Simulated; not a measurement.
System: rocksalt KCl, space group Fm-3m (No. 225), 2 atoms in the primitive cell. The cell is scaled uniformly. Level of theory: PBE, built-in PAW set, no spin polarisation, no spin-orbit coupling, 7×7×7 k mesh, 420 eV cutoff, Fermi-Dirac smearing of 0.03 eV.

At 0.6 GPa the lowest conduction level lies 5.16 eV (Γ) above the valence top at Γ.

> How does this level move from −0.4 GPa to 1.9 GPa?

Γ rises by 0.42 eV. A straight line through the points has a slope of +177 at Γ (meV per GPa).

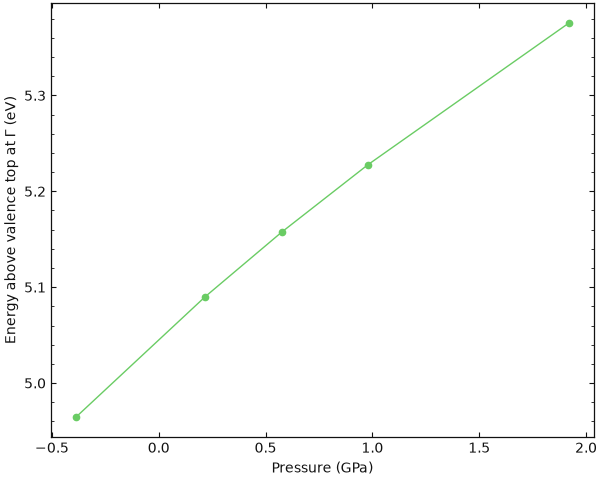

Lowest conduction level at Γ, counted from the valence-band top at Γ.

```csv
pressure,Γ (eV),volume (Å³/atom)
−0.4 GPa,4.96,33.32
0.2 GPa,5.09,32.07
0.6 GPa,5.16,31.44
1.0 GPa,5.23,30.81
1.9 GPa,5.38,29.57
```

LDA, GGA and most meta-GGA functionals understate gaps. A mesh with an odd division misses points of the zone boundary, where a smaller gap can lie.

Cost: 5 timed runs behind this (inputs of 2 atoms) took 2.3 to 14 s of wall time each (median 3.1 s), on one thread of Intel Xeon Platinum 8488C (Sapphire Rapids). The hosts were shared with other jobs. The program was a development build.
